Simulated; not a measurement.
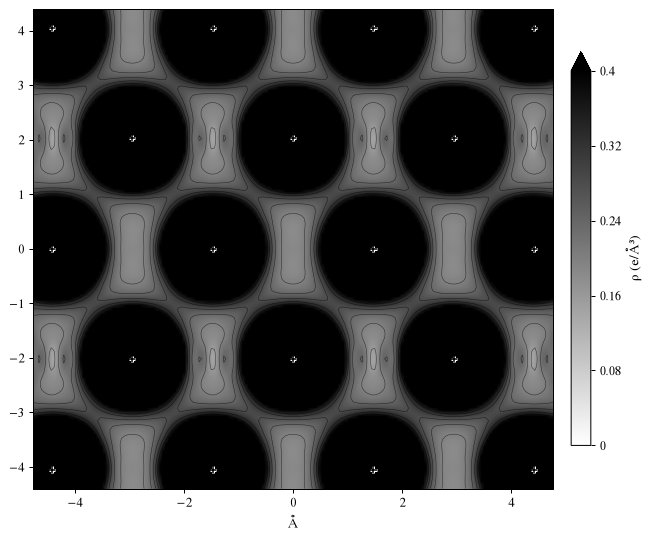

The valence charge density (pseudo) on a plane through atoms (crosses mark nuclei in the plane).

All numbers below come from DFT PBEsol, scalar-relativistic, plane waves, PAW.

Candidates:
A. Cu, a = 2.95 Å, b = 2.95 Å, c = 2.77 Å, α = 90.00°, β = 90.00°, γ = 90.00°. Space group I4/mmm; a structure from a database of computed crystals, not necessarily the ambient phase; changed on purpose from its base cell (equal strain along all axes, cell held, atoms relaxed: +2.0 %); computed pressure about −8 GPa in this cell; computed without spin polarisation.
B. ZrS3, a = 3.60 Å, b = 9.85 Å, c = 10.16 Å, α = 113.69°, β = 90.00°, γ = 90.00°. Space group P2₁/m; a structure from a database of computed crystals, not necessarily the ambient phase.
C. Hf2Si, a = 6.51 Å, b = 6.51 Å, c = 5.40 Å, α = 90.00°, β = 90.00°, γ = 90.00°. Space group I4/mcm; a structure from a database of computed crystals, not necessarily the ambient phase; changed on purpose from its base cell (strain +0.000 along x and y, +0.050 along z, atoms carried along); computed pressure about −6 GPa in this cell.

Which candidate gave the map?

Candidate A: Cu on the (011̄) plane of the conventional cell, which holds Cu. Cu–Cu (2.50 Å): the density is about 0.28 e/Å³ at the midpoint.

Cost: 3 timed runs behind this (PBEsol single point; inputs of 2 to 16 atoms) took 19 to 83 s of wall time each, on 1 to 2 threads of AMD EPYC (Zen 3) or Arm Neoverse V2. Launch command of the longest: `dft run input.yaml --threads 2 --pin off --max-ram 5120MiB --backend cpu --events-out ev --progress --plain --runs-dir out`. The hosts were shared, and the program was a development build.
